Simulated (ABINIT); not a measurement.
Run report: Ta, geometry relaxation

The run: geometry relaxation of Ta (2 atoms in the cell). Method and program: Kohn-Sham DFT of a periodic cell, PBE with D3(BJ), JTH PAW PBE v2.0, no spin polarisation (ABINIT 10.8.3).

The structure derives from a Materials Project entry. The input holds or restrains some coordinates.

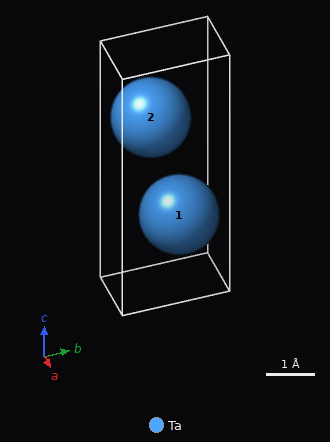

*The starting structure (spheres-only view of the cell of the calculation, seen at an oblique angle; atoms are numbered from 1 in the order of the input). An atom can appear more than once, as a periodic image.*

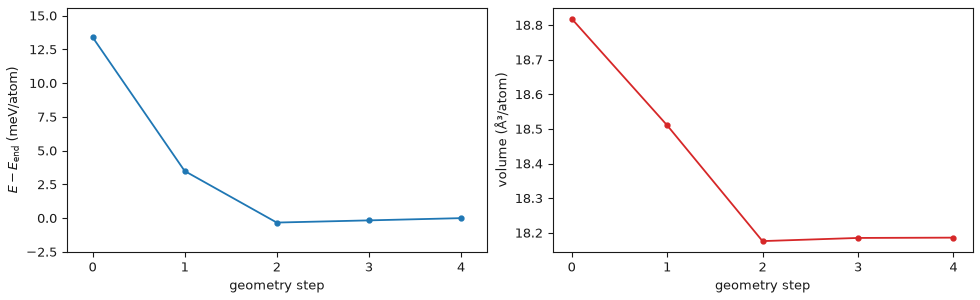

*Progress of the restrained relaxation, step by step (steps are counted from 0).*

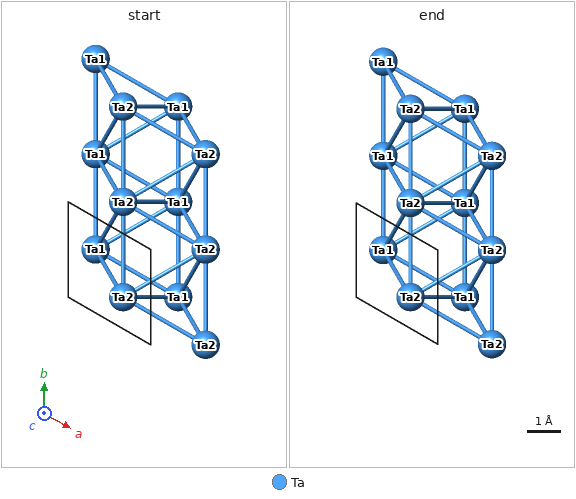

*Before (left) and after (right) the restrained relaxation, at one scale (ball-and-stick view of the cell of the calculation, repeated 2 × 3 × 1, along the c axis).*

No atom moves by more than 0.005 Å relative to the cell. Cell: a = b 2.900 → 2.866 Å (−1.2 %), c 5.166 → 5.112 Å (−1.1 %). Volume −3.4 %. Among the contacts that change: Ta1–Ta1 2.900 → 2.866 Å, Ta1–Ta2 3.078 → 3.045 Å. The space group stays P6_3/mmc (No. 194). The energy falls by 13.4 meV per atom in 4 geometry steps. All forces vanish by symmetry, so only the cell relaxes. (Atoms are counted from 1 in the order of the input.)

The input and output of the run follow.

## Input
```python
import json, os
import numpy as np
from ase.constraints import FixSymmetry
from ase.optimize import LBFGS
from ase.filters import FrechetCellFilter
from ase.units import GPa
from ase.calculators.mixing import SumCalculator
from dftd3.ase import DFTD3
from ase.calculators.abinit import Abinit, AbinitProfile
from ase import Atoms

atoms = Atoms(['Ta', 'Ta'],
              cell=[[2.9003720726, 0.0, 0.0], [-1.4501860363, 2.5117958953, 0.0], [0.0, 0.0, 5.166274]],
              scaled_positions=[[0.3333333333, 0.6666666667, 0.25], [0.6666666667, 0.3333333333, 0.75]],
              pbc=True)

profile = AbinitProfile(command='abinit', pp_paths=[os.path.abspath('pseudos')])
params = dict(
    pps='pawxml', xc='PBE',
    chksymtnons=0,
    tolsym=1e-05,
    ecut=517.0163,
    pawecutdg=1034.0327,
    pawxcdev=0,
    kptopt=1,
    ngkpt=[11, 11, 5],
    nshiftk=1,
    shiftk=[0.0, 0.0, 0.0],
    ixc=11,
    nband=17,
    occopt=3,
    tsmear=0.05,
    nstep=100,
    tolvrs=1e-09,
    prtwf=0,
    prtden=0,
    ecutsm=0.5,
)

atoms.calc = SumCalculator([Abinit(profile=profile, directory='run', **params), DFTD3(method='pbe', damping='d3bj')])
atoms.set_constraint(FixSymmetry(atoms, symprec=1e-4))
opt = LBFGS(FrechetCellFilter(atoms), trajectory='opt.traj')
converged = opt.run(fmax=0.01, steps=30)
print('converged', converged)
print('cell (A)', np.round(atoms.cell[:], 5).tolist())
energy = atoms.get_potential_energy()
forces = atoms.get_forces()
stress = atoms.get_stress()
print(f'energy {energy:.6f} eV')
print('forces (eV/A)')
print(np.round(forces, 5))
print('stress (GPa, Voigt, tension positive)', np.round(stress / GPa, 4))
json.dump(dict(energy=energy, forces=forces.tolist(), stress=stress.tolist(), cell=atoms.cell.tolist(), frac=atoms.get_scaled_positions(wrap=False).tolist()), open('results.json', 'w'))
```

## File abinit.in
```
chksymtnons 0
ecut 517.0163 eV
ecutsm 0.5
ixc 11
kptopt 1
natom 2
nband 17
ngkpt
11 11 5
nshiftk 1
nsppol 1
nstep 100
occopt 3
pawecutdg 1034.0327 eV
pawxcdev 0
prtden 0
prtwf 0
shiftk
0.0 0.0 0.0
tolsym 1e-05
tolvrs 1e-09
tsmear 0.05 eV
#Definition of the unit cell
acell
1.00000000000000 1.00000000000000 1.00000000000000 Angstrom
rprim
2.86634015924793 0.00000000000000 0.00000000000000
-1.43317007962397 2.48232339379624 0.00000000000000
-0.00000000000000 -0.00000000000000 5.11191947792659
chkprim 0 # Allow non-primitive cells
#Definition of the atom types
ntypat 1
znucl 73
#Enumerate different atomic species
typat
 1 1
pseudos "./pseudos/Ta.GGA_PBE-JTH.xml"
#Definition of the atoms
xcart
-0.00000000027083 3.12727424684500 2.41503194765314
2.70829894196237 1.56363712350068 7.24509584295941
chkexit 1 # abinit.exit file in the running directory terminates after the current SCF
```

Command:
```bash
python run.py
```

## Log
```
Step          Energy          fmax
LBFGS:    0    -3210.077873        0.802679
LBFGS:    1    -3210.097705        0.422257
LBFGS:    2    -3210.105343        0.018134
LBFGS:    3    -3210.105020        0.010267
LBFGS:    4    -3210.104689        0.008588
converged True
cell (A) [[2.86634, 0.0, 0.0], [-1.43317, 2.48232, 0.0], [-0.0, -0.0, 5.11192]]
energy -3210.104689 eV
forces (eV/A)
[[ 0. -0.  0.]
 [-0.  0. -0.]]
stress (GPa, Voigt, tension positive) [-0.0113 -0.0113  0.0757 -0.     -0.      0.    ]
```

## Trajectory as extended XYZ (Å, eV, eV/Å), 5 frames, from step=0 to step=4
```
2
Lattice="2.9004 0.0000 0.0000 -1.4502 2.5118 0.0000 0.0000 0.0000 5.1663" Properties=species:S:1:pos:R:3:forces:R:3 step=0 energy=-3210.07787
Ta    0.0000    1.6745    1.2916    0.0000   0.0000   0.0000
Ta    1.4502    0.8373    3.8747    0.0000   0.0000   0.0000
2
Lattice="2.8838 0.0000 0.0000 -1.4419 2.4974 0.0000 0.0000 0.0000 5.1404" Properties=species:S:1:pos:R:3:forces:R:3 step=1 energy=-3210.09771
Ta    0.0000    1.6650    1.2851    0.0000   0.0000   0.0000
Ta    1.4419    0.8325    3.8553    0.0000   0.0000   0.0000
2
Lattice="2.8655 0.0000 0.0000 -1.4328 2.4816 0.0000 0.0000 0.0000 5.1120" Properties=species:S:1:pos:R:3:forces:R:3 step=2 energy=-3210.10534
Ta    0.0000    1.6544    1.2780    0.0000   0.0000   0.0000
Ta    1.4328    0.8272    3.8340    0.0000   0.0000   0.0000
2
Lattice="2.8662 0.0000 0.0000 -1.4331 2.4822 0.0000 0.0000 0.0000 5.1123" Properties=species:S:1:pos:R:3:forces:R:3 step=3 energy=-3210.10502
Ta    0.0000    1.6548    1.2781    0.0000   0.0000   0.0000
Ta    1.4331    0.8274    3.8342    0.0000   0.0000   0.0000
2
Lattice="2.8663 0.0000 0.0000 -1.4332 2.4823 0.0000 0.0000 0.0000 5.1119" Properties=species:S:1:pos:R:3:forces:R:3 step=4 energy=-3210.10469
Ta    0.0000    1.6549    1.2780    0.0000   0.0000   0.0000
Ta    1.4332    0.8274    3.8339    0.0000   0.0000   0.0000
```

## Key numbers

```csv
quantity,value
outcome,converged under the restraints of the input
space group (tolerance 0.01 Å),P6₃/mmc (194)
electrons treated,26
free energy,−3210.1047 eV
dispersion energy,−1.3100 eV
gap on the k-point mesh,none (metallic)
pressure,−0.02 GPa
final volume,36.37 Å³
"largest force (length of the vector) at the end, held atoms and coordinates included",under 0.001 eV/Å
final cell,"a = 2.866 Å, b = 2.866 Å, c = 5.112 Å, α = 90.00°, β = 90.00°, γ = 120.00°"
hardware,"1 thread of Arm Neoverse V1, 24 GiB of memory available, shared host"
wall time,2.5 min
peak memory,0.12 GiB
```

## Remarks

Spin–orbit coupling is left out, which matters for Ta.
